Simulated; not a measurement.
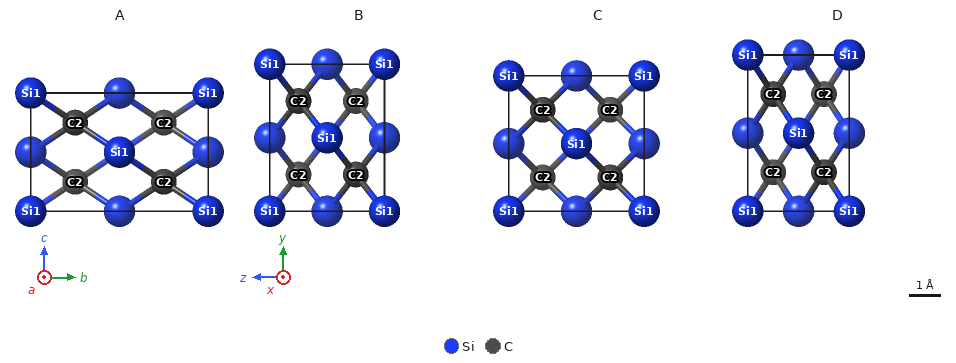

A scan of crystalline SiC (F-43m): the ratio of the cell's length along z to its lengths across, counted as 1 for the reference, is changed at fixed volume (a tetragonal or Bain path), with the atoms kept at their fractional coordinates. x, y and z are the Cartesian axes of the input. Style: ball-and-stick. Shown: the conventional cell (4 times the calculation's cell), along the a axis. Lengths and directions refer to the drawn axes.

Theory: DFT PBE, scalar-relativistic, plane waves, PAW. (plane-wave cutoff 420 eV; k-point mesh 12 × 12 × 12; occupations gaussian; smearing width 0.05 eV; no spin polarisation). Energies (free energies at the smearing named) are counted from the relaxed crystal.

Q: Rank the frames from lowest to highest energy.

A: Lowest first: C (the relative ratio 1.00, 0 meV/atom), B (the relative ratio 0.78, 249 meV/atom), D (the relative ratio 0.65, 621 meV/atom), A (the relative ratio 1.50, 1304 meV/atom). Over the whole scan: the lowest computed point lies at the relative ratio 1.00 (0 meV/atom). At the ends of the scan the energy is 621 meV/atom (0.65) and 1304 meV/atom (1.50). The distortion takes the space group from F-43m to I-4m2. At the relative ratio 1.50 the cell of the drawing goes a 4.380 → 3.826 Å, b 4.380 → 5.739 Å, c 4.380 → 3.826 Å. The band gap on the mesh, 1.37 eV in the reference, closes at 0.65, 0.707, 0.78, 0.85, 1.30, 1.414, 1.50.

Run times: 13 of the runs behind this (PBE single point; inputs of 2 atoms) needed 1.4 to 3.8 s of wall time each (median 2.6 s), on one thread of Arm Neoverse V2. Launch command: `dft run input.yaml --threads 1 --pin off --max-ram 2560MiB --backend cpu --events-out ev --progress --plain --runs-dir out`. The hosts were shared, so the times are rough. The program was a development build.
